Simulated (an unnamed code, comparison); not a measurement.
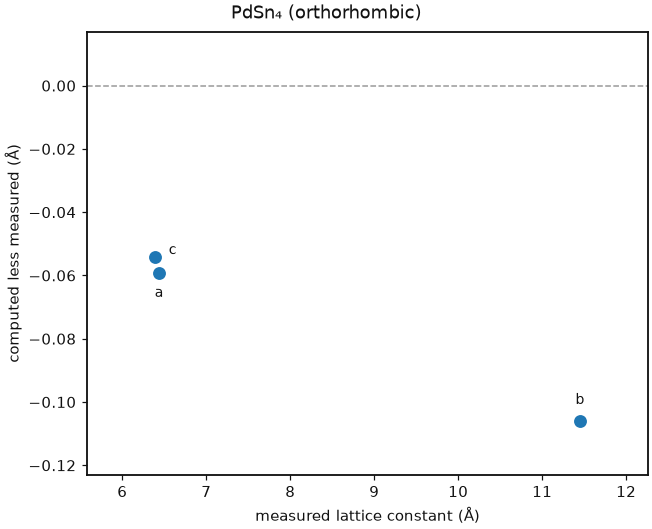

The picture above shows the comparison of calculated and measured values of the lattice constant for PdSn₄ (orthorhombic), space group Ccce (No. 68). The deviations are plotted against the measured values.

Calculation (unnamed code): density functional and related methods for the ideal system with static nuclei, beside a published experiment.

- method: LDA
- wave cutoff: 420 eV
- k mesh: 6x6x6

The measurement: crystal structure determination, quoted; bulk crystal.

**How well does the calculation follow the measurement?**

The mean deviation, computed less measured, is −0.07 Å and the mean absolute deviation 0.07 Å; every computed value is too low.

**Which value is missed most?**

The largest miss is that of b: 11.34 computed against 11.45 Å measured.

Caveats: measured value quoted from an earlier experiment; about the measurement of a: literature value quoted for comparison; measurement temperature not stated; same lattice constant in the same axis setting; the measurement temperature is not stated, the computed cell is static; about the measurement of b: literature value quoted for comparison; measurement temperature not stated; same long-axis lattice constant in the same setting; the measurement temperature is not stated, the computed cell is static; about the measurement of c: literature value quoted for comparison; measurement temperature not stated; same lattice constant in the same axis setting; the measurement temperature is not stated, the computed cell is static.

Notes kept with the whole set of runs made for this paper; some concern runs or levels that aren't shown here:
- Plain PBE (with or without D3, U or spin-orbit coupling) is not among the levels shown.
- r2SCAN is not among the levels shown.

The computed values:

```json
{"value": "a", "computed lattice constant (Å)": "6.38", "measured": "6.44"}
{"value": "b", "computed lattice constant (Å)": "11.34", "measured": "11.45"}
{"value": "c", "computed lattice constant (Å)": "6.34", "measured": "6.39"}
```

Timing: 4 of the runs behind this (unnamed code; inputs of 10 atoms) took 3.9 s to 2.2 min of wall time each, on 4 threads of Intel Xeon at 2.5 GHz (Skylake/Cascade Lake) or virtual AMD Turin (Zen 5). For example: LDA single point, 3.9 s; LDA cell relaxation, 85 s. Launch command: `dft run input.yaml --threads 4 --pin off --max-ram 10240MiB --backend cpu --events-out ev --progress --plain --runs-dir out`. This isn't a like-for-like benchmark. The hosts were shared with other jobs. The unnamed code was a development build.
